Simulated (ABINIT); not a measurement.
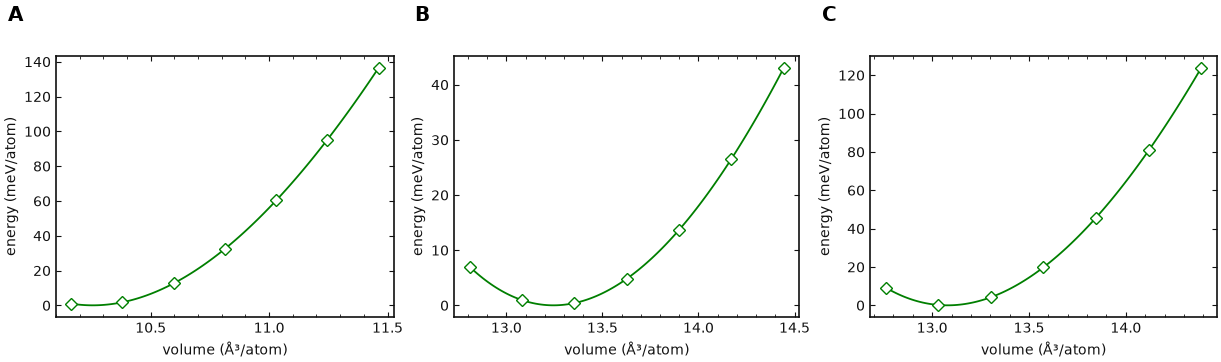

Each panel shows the energy against volume for one of these solids: BAs, F-43m (No. 216); Ru, P6_3/mmc (No. 194); TaN, Fm-3m (No. 225).

How it was computed, with ABINIT 10.8.3: plane-wave DFT, no spin polarisation; energies at scaled volumes of the given cell, shape and fractions fixed, counted from the fit's minimum, third-order Birch-Murnaghan fit. Level: LDA.

### Match the panels to the solids.

A is TaN (energy from 1 meV/atom to 136 meV/atom, V0 10.26 Å³/atom, B0 377 GPa); B is BAs (energy from 0.40 meV/atom to 43.05 meV/atom, V0 13.24 Å³/atom, B0 147 GPa); C is Ru (energy from 0 meV/atom to 124 meV/atom, V0 13.08 Å³/atom, B0 364 GPa).

For BAs, limits of the calculation: pressures at fixed basis lie under the slope of the energies.

For Ru, limits of the calculation: pressures at fixed basis lie under the slope of the energies; the atomic fractions, and in a volume scan the shape, are frozen while scaling, which makes layered, chain and framework solids too stiff.

For TaN, limits of the calculation: pressures at fixed basis lie under the slope of the energies; the cutoff is too low for a sound stress, which is left out.

Cost: 3 timed runs behind this (LDA equation of state; inputs of 2 atoms) needed 46 s to 2.8 min of wall time each, on one thread of Arm Neoverse V2 or Intel Xeon Platinum 8259CL (Skylake/Cascade Lake). Launch command: `abinit run.abi > log 2>&1`. The hosts were shared with other jobs.
